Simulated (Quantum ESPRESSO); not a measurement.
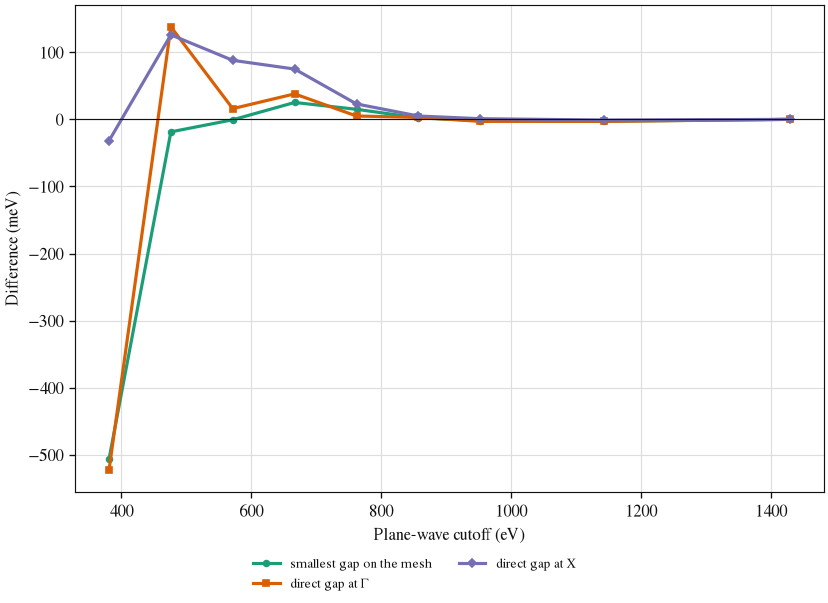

Gaps of fluorite-type BaF₂, space group Fm-3m (No. 225), 3 atoms in the primitive cell (cubic a = 6.200 Å) as the plane-wave cutoff is raised, all else fixed. The plot shows differences from the last run. Method: r2SCAN, SG15 PBE 1.2, no spin polarisation, no spin-orbit coupling, 8×8×8 k mesh, Methfessel-Paxton smearing of 0.1 eV (Quantum ESPRESSO 7.5).

### How well are these gaps converged with the plane-wave cutoff?

The smallest gap on the mesh starts −507 meV from the last run and stays within 10 meV of it from 857.2 eV on. The direct gap at Γ starts −523 meV from the last run and stays within 10 meV of it from 761.9 eV on. The direct gap at X starts −32 meV from the last run and stays within 10 meV of it from 857.2 eV on. The approach isn't monotonic.

| plane-wave cutoff | smallest gap on the mesh (eV) | direct gap at Γ (eV) | direct gap at X (eV) |
| --- | --- | --- | --- |
| 381 eV | 6.856 | 6.937 | 7.922 |
| 476.2 eV | 7.344 | 7.598 | 8.080 |
| 571.4 eV | 7.362 | 7.476 | 8.042 |
| 666.7 eV | 7.388 | 7.498 | 8.029 |
| 761.9 eV | 7.377 | 7.465 | 7.977 |
| 857.2 eV | 7.365 | 7.463 | 7.959 |
| 952.4 eV | 7.361 | 7.457 | 7.955 |
| 1143 eV | 7.360 | 7.457 | 7.953 |
| 1429 eV | 7.362 | 7.460 | 7.954 |

The potentials were made for another functional. Spin-orbit coupling is left out, which matters for Ba. LDA, GGA and most meta-GGA functionals understate gaps.

Cost: 9 timed runs behind this (r2SCAN single point; inputs of 3 atoms) needed 29 s to 6.5 min of wall time each (median 1.9 min), on one thread of Arm Neoverse V1. Launch command: `OMP_NUM_THREADS=1 pw.x -in pw.in > pw.out`. The hosts were shared with other jobs.
